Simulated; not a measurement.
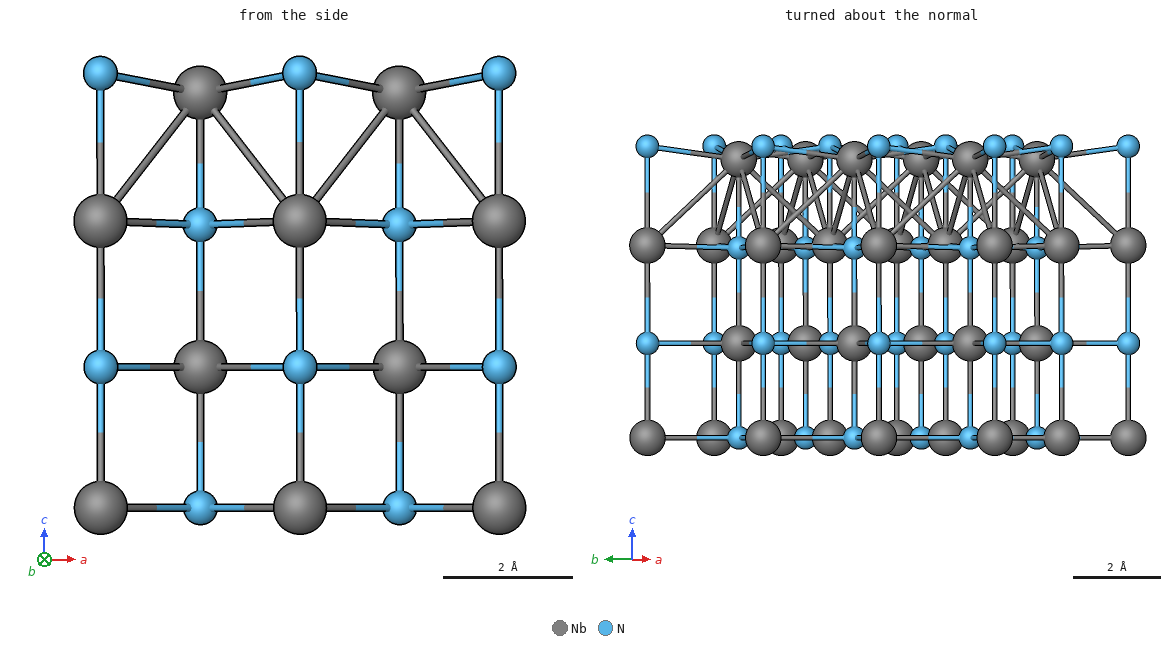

A ball-and-stick picture of a periodic slab, seen from the side and turned about the normal. The surface normal points up in side views; the vacuum is left out. 1×3 cells are drawn in the plane, with atoms at the edges repeated.

The cell holds 8 Nb, 8 N. The slab was cut from bulk NbN (Fm-3m).

Question: Estimate the thickness.

Answer: About 7 Å from the lowest to the highest atom.

Question: Name the atomic layers in order from the top face down.

Answer: Four planes: NbN / NbN / NbN / NbN.

Question: Along which plane was the crystal cut?

Answer: (1 0 0).

All computed values are from DFT PBEsol, scalar-relativistic, plane waves, PAW. Settings: 420 eV cutoff, k-point mesh 6×11×1, Gaussian smearing of 0.1 eV, no spin polarisation.

Question: State the work functions.

Answer: 3.35 eV at the top and 3.55 eV at the bottom.

The structure comes from a structure based on an entry of the Crystallography Open Database, from which, or from its relaxed cell, a slab was cut. The cell was then strained or its atoms displaced on purpose. The atoms were relaxed in a fixed cell with DFT PBEsol, scalar-relativistic, plane waves, PAW, but for eight held in place.

Some atoms or directions were held in place while the rest relaxed, and force components of up to 2.5 eV/Å remain.

Run time: the PBEsol relaxation behind this (16 atoms in its input) took 2.2 min of wall time on 4 threads of Intel Xeon 6975P-C (Granite Rapids), with a peak memory of 1.7 GiB. Command: `dft run input.yaml --threads 4 --pin off --max-ram 10240MiB --backend cpu --events-out ev --progress --plain --runs-dir out`. The host was shared with other jobs. The program was a development build.
